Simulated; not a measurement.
## YAl$_{14}$N$_{16}$: nudged elastic band (part 6 of 6)

The same run, continued: YAl$_{14}$N$_{16}$ (defect cell, 31 atoms in the cell); DFT PBE, scalar-relativistic, plane waves, PAW, spin-polarised; cutoff 420 eV, 2×2×2 k-mesh, Gaussian smearing of 0.02 eV, collinear spins. The structure derives from a Materials Project entry. It belongs to a series of runs on one base structure; here: climbing-image band for the jump of Y by 2.73 A.

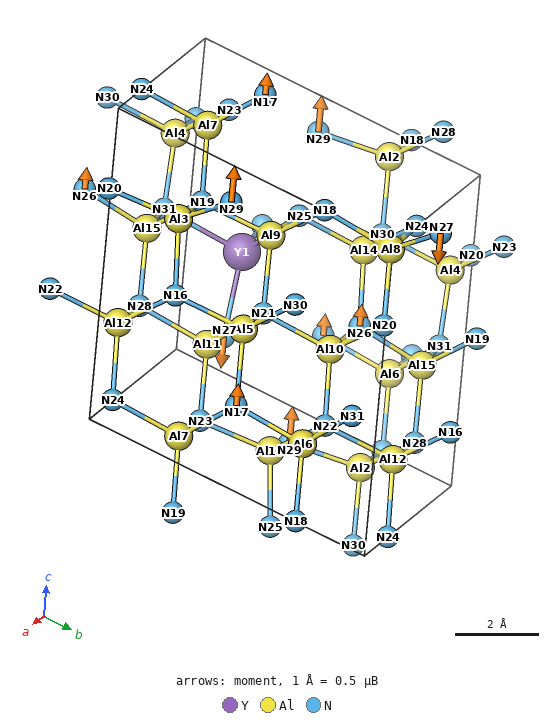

**Figure 1.** Magnetic moments of the sites as orange arrows (ball-and-stick view of the cell of the calculation, seen slightly off an axis; bonded neighbours outside the cell are drawn too; atoms are numbered from 1 in the order of the input); small moments hardly show. The run is collinear, so the axis drawn is arbitrary. Site moments: N29 (0.46 μB); N27 (−0.39 μB); N17, N26 (0.28 μB); N16, N25 (0.06 μB); N31 (−0.05 μB). They are counted near the atoms and needn't add up to the moment of the cell.

Run time: a run of the PBE path search behind this (31 atoms in its input) needed 14 min (wall time) on 4 threads of Arm Neoverse V2, with a peak memory of 2.1 GiB. The host was shared with other jobs. The program was a development build.
